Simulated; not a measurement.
Run report: W4HS8, single-point calculation (part 2 of 2)

W4HS8 (slab, 13 atoms in the cell); DFT PBE+D3(BJ), scalar-relativistic, plane waves, PAW, spin-polarised; cutoff 420 eV, 3×3×1 k-mesh, Gaussian smearing of 0.05 eV, collinear spins. The structure derives from an entry of the Crystallography Open Database. It belongs to a series of runs on one base structure; here: the whole at its places in the relaxed adsorbed structure.

Geometry of the input (Å; fractional positions):
```
6.3144  0.0000  0.0000
-3.1572  5.4684  0.0000
0.0000  0.0000  21.1453
S  0.6667  0.3333  0.3783
S  0.6667  0.8333  0.3783
S  0.1667  0.3333  0.3783
S  0.1667  0.8333  0.3783
W  0.3309  0.1617  0.4535
W  0.3309  0.6691  0.4535
W  0.8333  0.1667  0.4530
W  0.8383  0.6691  0.4535
S  0.6674  0.3326  0.5283
S  0.6674  0.8347  0.5283
S  0.1653  0.3326  0.5283
S  0.1667  0.8333  0.5277
H  0.1667  0.8333  0.5964
```

Output, continued:
```
Levels:          The Fermi level and band energies are counted from a zero that moves with the ramp; work functions are not
--- Per-component energies (eV) ---
  E_band       = -1970.114701
  E_kinetic    = 2680.564342
  E_local      = -69507.377718  (includes V_loc(G=0)·N_el)
  E_nonlocal   = 230.935195
  E_hartree    = 33418.204551
  E_xc         = -1857.273899
  E_vxc        = -1671.259164  (∫ρ·V_xc dr)
  E_paw        = -39053.286481  (= ΣΔE_a)
  E_vpaw       = -541.343212  (= ΣTr[D̂ρ^β])
  E_aug_tail   = -0.001346  (compensation charges beyond the density's cutoff)
  E_efield     = 0.001465  (sawtooth field / dipole correction)
  E_vefield    = 1.956412  (∫n·V_field dr)
  E_ewald      = 25308.761057
  E_disp       = -3.804307  (pairwise vdW)
  E_smearing   = -0.005890  (= −TS)
  E_closure    = 0.000000  (closes the sum)
  Σ components = -48783.283033   (vs F -48783.283033, Δ=0.00e0)
--- Forces (eV/Å), atoms counted from 1 ---
  atom   1  S     -0.11930415     0.06888028     0.19127042
  atom   2  S      0.00000000    -0.13776057     0.19127042
  atom   3  S      0.11930415     0.06888028     0.19127042
  atom   4  S     -0.00000000     0.00000000    -0.57650282
  atom   5  W      0.00000000    -0.00411514     0.00299145
  atom   6  W     -0.00356381     0.00205757     0.00299145
  atom   7  W      0.00000000     0.00000000     0.00116365
  atom   8  W      0.00356381     0.00205757     0.00299145
  atom   9  S      0.00010440    -0.00006028     0.00101986
  atom  10  S      0.00000000     0.00012055     0.00101986
  atom  11  S     -0.00010440    -0.00006028     0.00101986
  atom  12  S      0.00000000    -0.00000000     0.01319481
  atom  13  H     -0.00000000    -0.00000000    -0.02370776
  max |Σ_I F_I| component: 6.92e-6 eV/Å
--- Band table (eV; the first three rows and the last of 6) ---
  k-point 0 ↑: bands = ["-74.5341", "-74.5119", "-74.5009", "-74.5009", "-39.0040", "-39.0040", "-39.0013", "-38.8448", "-38.7951", "-38.7951", "-38.7800", "-38.7245", "-38.7171", "-38.7171", "-38.6315", "-38.6315", "-15.7059", "-14.4245", "-13.6421", "-13.2071", "-13.2071", "-13.0745", "-12.9753", "-12.9753", "-8.2180", "-7.2936", "-7.2936", "-7.0830", "-6.4132", "-5.9661", "-5.9661", "-5.6424", "-5.0529", "-5.0529", "-4.2469", "-4.1149", "-4.1149", "-3.9334", "-3.4136", "-3.4136", "-2.8329", "-2.8268", "-2.8268", "-2.2107", "-2.2107", "-1.8670", "-1.8670", "-1.8350", "-1.8291", "-1.6037", "-1.6037", "-0.9969", "2.1778", "2.1778", "2.2118", "2.3209", "2.3209", "2.3967", "2.3967", "2.4134", "2.6665", "2.6665", "2.7274", "3.2146", "3.2146", "3.6500"]
  k-point 1 ↑: bands = ["-74.5321", "-74.5113", "-74.5035", "-74.5009", "-38.9599", "-38.9585", "-38.9180", "-38.8268", "-38.8123", "-38.7991", "-38.7852", "-38.7650", "-38.7638", "-38.7141", "-38.7011", "-38.6505", "-15.3669", "-14.4137", "-13.7808", "-13.4912", "-13.2334", "-13.2331", "-13.0350", "-12.9568", "-8.0182", "-6.7886", "-6.6271", "-6.4402", "-6.0749", "-5.9791", "-5.8949", "-5.2180", "-5.0303", "-4.8645", "-4.5270", "-4.3875", "-4.1894", "-4.0042", "-3.7089", "-3.6687", "-3.4092", "-3.2379", "-3.0159", "-2.7741", "-2.6533", "-2.6533", "-2.2030", "-2.1613", "-1.9152", "-1.3291", "-1.2653", "-1.1621", "0.8925", "1.7132", "1.8762", "1.9080", "1.9418", "2.1239", "2.1496", "2.6190", "2.7460", "2.8551", "2.8992", "2.9642", "2.9867", "3.2710"]
  k-point 2 ↑: bands = ["-74.5311", "-74.5098", "-74.5066", "-74.5004", "-38.9159", "-38.8838", "-38.8727", "-38.8499", "-38.8495", "-38.8098", "-38.7999", "-38.7873", "-38.7827", "-38.7145", "-38.7094", "-38.6829", "-15.1266", "-14.1963", "-14.1571", "-13.6967", "-13.3295", "-13.3283", "-13.0025", "-12.8022", "-7.9150", "-6.5250", "-6.1878", "-5.9339", "-5.9199", "-5.7382", "-5.3088", "-5.2633", "-5.1251", "-4.8672", "-4.7379", "-4.6287", "-4.5653", "-4.2659", "-4.1182", "-4.1054", "-3.9758", "-3.4435", "-3.0085", "-2.8847", "-2.7835", "-2.5241", "-2.0933", "-2.0257", "-1.5691", "-1.5630", "-1.5144", "-0.6237", "0.5795", "1.1158", "1.3084", "1.3849", "1.9416", "2.1382", "2.1541", "2.2694", "2.3119", "2.3898", "2.5425", "2.8826", "3.6168", "3.7980"]
  k-point 2 ↓: bands = ["-74.5236", "-74.4785", "-74.4754", "-74.4694", "-38.8802", "-38.8638", "-38.8248", "-38.8233", "-38.7982", "-38.7953", "-38.7699", "-38.7566", "-38.7549", "-38.6908", "-38.6754", "-38.6195", "-15.0479", "-14.1845", "-14.1440", "-13.6728", "-13.3164", "-13.3162", "-12.9801", "-12.7937", "-7.7537", "-6.4965", "-6.1546", "-5.9169", "-5.9059", "-5.7064", "-5.2782", "-5.2452", "-5.0933", "-4.8405", "-4.7038", "-4.6137", "-4.5479", "-4.2373", "-4.1006", "-4.0781", "-3.9561", "-3.4124", "-2.9786", "-2.8506", "-2.7654", "-2.4873", "-2.0746", "-2.0148", "-1.5427", "-1.5333", "-1.4554", "-0.5727", "0.7587", "1.1811", "1.3305", "1.4167", "2.0012", "2.1741", "2.2314", "2.2981", "2.3434", "2.4086", "2.5676", "2.9719", "3.6890", "3.8319"]
--- Löwdin populations: 13 sites ---
  site symbol       q [e]    m [muB]
     0      S      6.1123     0.0030
     1      S      6.1123     0.0030
     2      S      6.1123     0.0030
     3      S      6.1019     0.0204
     4      W     13.5623     0.0754
     5      W     13.5623     0.0754
     6      W     13.5369     0.0181
     7      W     13.5623     0.0754
     8      S      6.1623     0.0242
     9      S      6.1623     0.0242
    10      S      6.1623     0.0242
    11      S      5.8831     0.0599
    12      H      0.9489     0.1237
  spilling = 0.009701 (of n_electrons = 105.000000)
```

File populations.tsv:
```
# site	symbol	l	j	q_up	q_dn
# orbitals = lowdin
# n_electrons = 105.000000
# spilling = 0.009701
0	S	0_3S	-	0.893068	0.892667
0	S	1_3P	-	2.164569	2.162002
1	S	0_3S	-	0.893068	0.892667
1	S	1_3P	-	2.164569	2.162002
2	S	0_3S	-	0.893068	0.892667
2	S	1_3P	-	2.164569	2.162002
3	S	0_3S	-	0.889522	0.889675
3	S	1_3P	-	2.171666	2.151077
4	W	0_5S	-	0.988508	0.988385
4	W	0_6S	-	0.301017	0.298479
4	W	1_5P	-	2.997854	2.997764
4	W	2_5D	-	2.531455	2.458800
5	W	0_5S	-	0.988508	0.988385
5	W	0_6S	-	0.301017	0.298479
5	W	1_5P	-	2.997854	2.997764
5	W	2_5D	-	2.531455	2.458800
6	W	0_5S	-	0.988501	0.988483
6	W	0_6S	-	0.304776	0.302869
6	W	1_5P	-	2.998091	2.998076
6	W	2_5D	-	2.486167	2.469972
7	W	0_5S	-	0.988508	0.988385
7	W	0_6S	-	0.301017	0.298479
7	W	1_5P	-	2.997854	2.997764
7	W	2_5D	-	2.531455	2.458800
8	S	0_3S	-	0.892093	0.891170
8	S	1_3P	-	2.201134	2.177890
9	S	0_3S	-	0.892093	0.891170
9	S	1_3P	-	2.201134	2.177890
10	S	0_3S	-	0.892093	0.891170
10	S	1_3P	-	2.201134	2.177890
11	S	0_3S	-	0.856709	0.802682
11	S	1_3P	-	2.114785	2.108897
12	H	0_1S	-	0.536297	0.412555
```

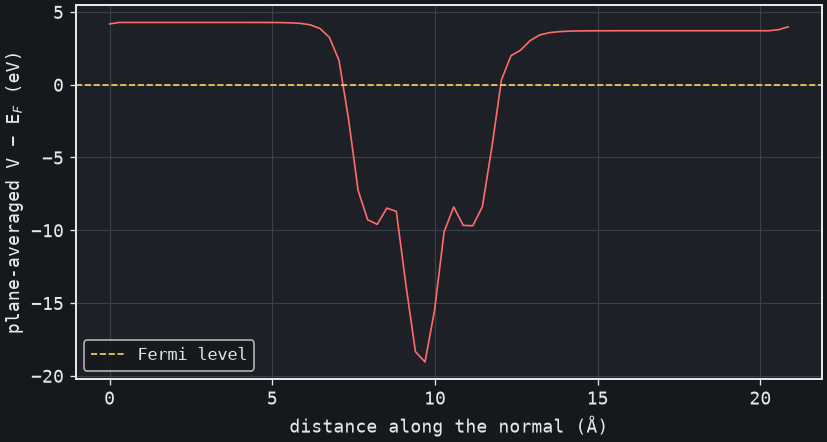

Figure 1. Plane average of the electrostatic potential energy of an electron across the cell, from the Fermi level. The vacuum level lies 3.71 eV above the Fermi level on the upper side and 4.28 eV on the lower.

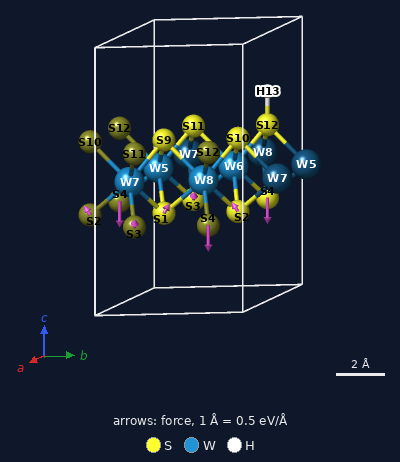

Figure 2. Forces on the atoms as pink arrows (ball-and-stick view of the cell of the calculation, with the vacuum cut short, seen slightly off an axis; neighbours outside the cell are drawn fainter; atoms are numbered from 1 in the order of the input); the smallest are left out. The largest act on S4 (0.58 eV/Å); S1, S2, S3 (0.24 eV/Å). The geometry is not a stationary point of this energy.

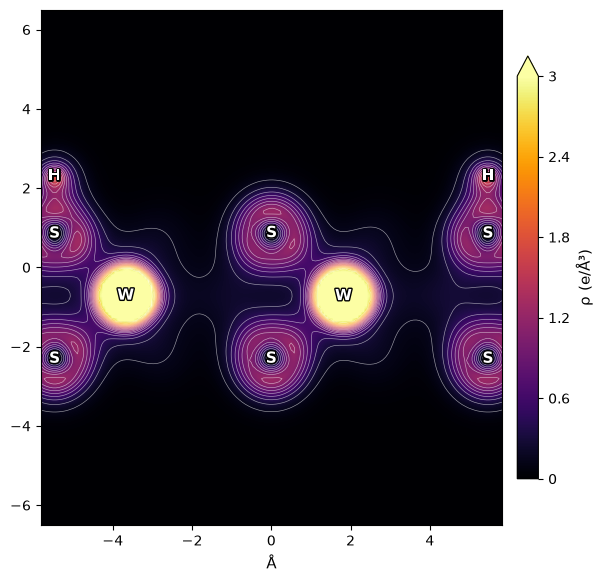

Figure 3. Valence electron density on the (110) plane of the calculation cell, a cut from vacuum to vacuum. The section cuts through S, W and H sites. S–H (1.45 Å): the density is about 1.3 e/Å³ at the midpoint. W–S (2.38 Å): ρ is about 0.61 e/Å³ halfway. W–S (2.40 Å): ρ at the midpoint is about 0.64 e/Å³. The density dies away to nearly zero in the vacuum. In a PAW calculation such maps are meaningful between the atoms, not at the nuclei.

Run time: the PBE+D3(BJ) single point behind this (13 atoms in its input) took 5.1 s of wall time on 4 threads of AMD EPYC 9R45 (Zen 5), with a peak memory of 1.5 GiB. The command was `dft run input.yaml --threads 4 --pin off --max-ram 10240MiB --backend cpu --events-out ev --progress --plain --runs-dir out`. The host was shared, so the time is rough. The program was a development build.
